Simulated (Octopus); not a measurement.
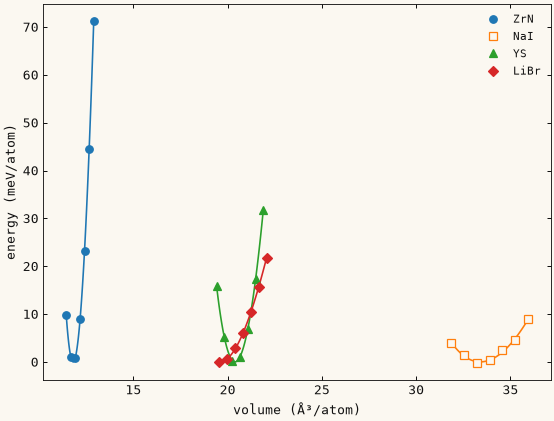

The picture above shows the energy against volume, with one curve for each compound, for LiBr, NaI, YS and ZrN (all in space group Fm-3m (No. 225)).

Calculation (Octopus 16.4): DFT on a real-space grid with pseudopotentials, no spin polarisation; energies at scaled volumes of the given cell, shape and fractions fixed, counted from the fit's minimum, third-order Birch-Murnaghan fit. Level: PBEsol.

occupations Fermi–Dirac; smearing width 0.05 eV; potentials pseudodojo_pbesol.

Settings that differ: ZrN: k mesh 10×10×10; NaI: k mesh 7×7×7; YS: k mesh 8×8×8; LiBr: k mesh 8×8×8.

### Order the curves by fitted equilibrium volume, smallest first.

ZrN 11.804, LiBr 19.597, YS 20.389, NaI 33.401 Å³/atom.

### Order the curves by fitted bulk modulus, smallest first.

NaI 16.9, LiBr 29.2, YS 101.6, ZrN 261.7 GPa.

Keep in mind: the fit and the printed pressures may not fully agree, or the minimum may lie near the end of the range (LiBr).

Timing: 32 timed runs behind this (PBEsol equation of state; inputs of 2 atoms) needed 2.2 to 45 min of wall time each (median 4.8 min), on one thread of various AMD EPYC, Arm Neoverse and Intel Xeon processors. The hosts were shared, so the times are rough.
